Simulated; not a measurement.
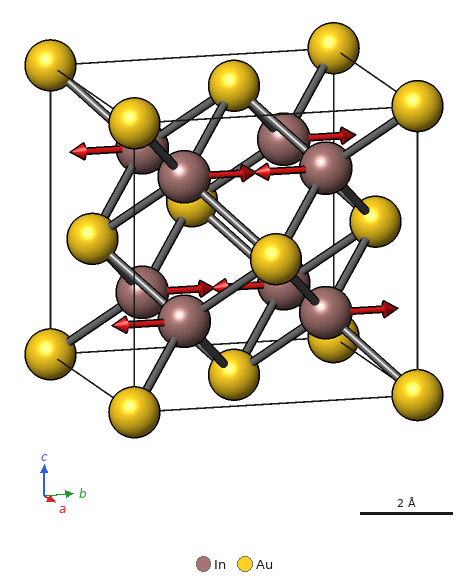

One vibrational mode of a crystal of In2Au at the zone centre. The red arrows give the relative displacements of the atoms. Style: ball-and-stick. Shown: the conventional cell (4 times the calculation's cell), slightly off an axis. Lengths and directions refer to the drawn axes.

Method: DFT LDA, scalar-relativistic, plane waves, PAW.

Input
```yaml
crystal:
  lattice:
    - [0.0, 3.2341650845, 3.2341650845]
    - [3.2341650845, 0.0, 3.2341650845]
    - [3.2341650845, 3.2341650845, 0.0]
  atoms:
    - { symbol: In, position: [0.25, 0.25, 0.25] }
    - { symbol: In, position: [0.75, 0.75, 0.75] }
    - { symbol: Au, position: [0.0, 0.0, 0.0] }
basis:
  ecutwfc: 420
kpoints:
  mp_grid: { grid: [12, 12, 12] }
hamiltonian:
  xc: lda
scf:
  occupations: { method: fermi_dirac, width: 0.15 }
output:
  eigenvalues: true
phonons:
  method: dfpt
  eigenvectors: true
```

Run as
```bash
dft run input.yaml --threads 1 --pin off --max-ram 3072MiB --backend cpu --events-out ev --progress --plain --runs-dir out
```

The frequencies depend somewhat on the k-mesh and the smearing.

Question: What mode is this, and where does it lie in the spectrum?

Answer: This is the T₂g mode (triply degenerate; one member of the set is drawn) at 3.61 THz, the lowest optical level, Raman-active by symmetry. The Au atoms stay at rest; all motion is along b; atoms of one kind move against one another, with no net shift of their sublattice.

Time and hardware: a run of the LDA phonon calculation behind this took 74 s (wall time) on one thread of Arm Neoverse V2, with a peak memory of 1.2 GiB. The host was shared with other jobs. The program was a development build.
